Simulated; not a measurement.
System: Al₂Ru (slab).

Input

```
crystal:
  lattice:
    - [4.6715837672, 0.0, 0.0]
    - [1.201406552, 4.8667439481, 0.0]
    - [0.0, 0.0, 25.1939281429]
  atoms:
    - { symbol: Al, position: [0.6933207149, 0.29184704, 0.2976907752] }
    - { symbol: Al, position: [0.5483480796, 0.8242267027, 0.3112236685] }
    - { symbol: Al, position: [0.1543007645, 0.4122372374, 0.3480071639] }
    - { symbol: Ru, position: [0.0297634246, 0.9400526733, 0.359632465] }
    - { symbol: Ru, position: [0.6357161096, 0.528063208, 0.3964159604] }
    - { symbol: Al, position: [0.5111787697, 0.055878644, 0.4080412615] }
    - { symbol: Al, position: [0.1171314546, 0.6438891787, 0.4448247569] }
    - { symbol: Al, position: [0.9721588193, 0.1762688414, 0.4583576502] }
    - { symbol: Al, position: [0.5781115042, 0.764279376, 0.4951411456] }
    - { symbol: Ru, position: [0.4535741643, 0.292094812, 0.5067664466] }
    - { symbol: Ru, position: [0.0595268493, 0.8801053467, 0.5435499421] }
    - { symbol: Al, position: [0.9349895094, 0.4079207827, 0.5551752431] }
    - { symbol: Al, position: [0.5409421943, 0.9959313173, 0.5919587385] }
    - { symbol: Al, position: [0.395969559, 0.52831098, 0.6054916318] }
    - { symbol: Al, position: [0.0019222439, 0.1163215147, 0.6422751272] }
    - { symbol: Ru, position: [0.877384904, 0.6441369507, 0.6539004283] }
    - { symbol: Ru, position: [0.483337589, 0.2321474854, 0.6906839237] }
    - { symbol: Al, position: [0.3588002491, 0.7599629214, 0.7023092248] }
basis:
  ecutwfc: 420
kpoints:
  mp_grid: { grid: [8, 7, 1] }
hamiltonian:
  xc: pbe
scf:
  occupations: { method: gaussian, width: 0.05 }
output:
  forces: true
  eigenvalues: true
  write_density: true
  write_potential: true
  elf: true
  volumetric_format: npy
relax:
  adjacent_minimum: "off"
  f_tol: 0.02
  max_steps: 60
efield:
  axis: 3
  dipole_correction: true
  ramp_width: 0.04
```

Command:

```sh
dft run input.yaml --threads 2 --pin off --max-ram 5120MiB --backend cpu --events-out ev --progress --plain --runs-dir out
```

The fields are those of the run's last geometry, not of the input's.

Computed without spin polarisation.

Method: DFT PBE, scalar-relativistic, plane waves, PAW.

> What can the converged valence pseudo-density and electron localisation function tell about the bonding?

Al–Ru (2.59 Å): the density is about 0.37 e/Å³ at the midpoint; the ELF is about 0.40 at the midpoint.
Al–Al (2.68 Å): ρ at the midpoint is about 0.23 e/Å³; the ELF peaks at about 0.60 between the atoms.

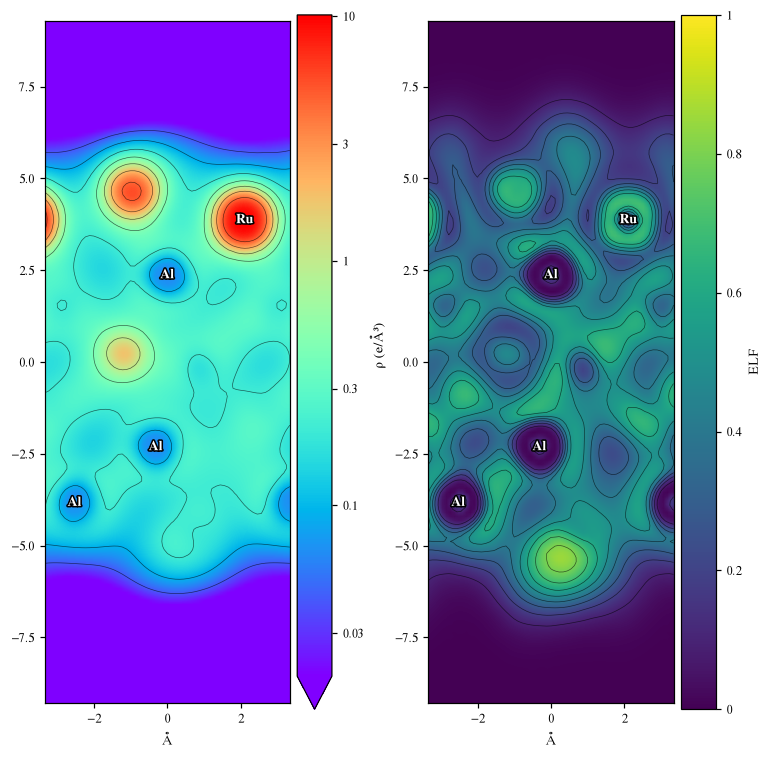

Computed valence pseudo-density and electron localisation function on the (110) plane of the calculation cell, a cut from vacuum to vacuum, in this order. Atoms just off the plane (Al, 0.7 Å away and Ru, 0.5 Å away) can leave unmarked features too.

In a PAW calculation such maps are meaningful between the atoms, not at the nuclei.

Cost: the PBE relaxation behind this (18 atoms in its input) took 21 min of wall time on 2 threads of Intel Xeon at 2.5 GHz (Skylake/Cascade Lake), with a peak memory of 1.5 GiB. The host was shared, and the program was a development build.
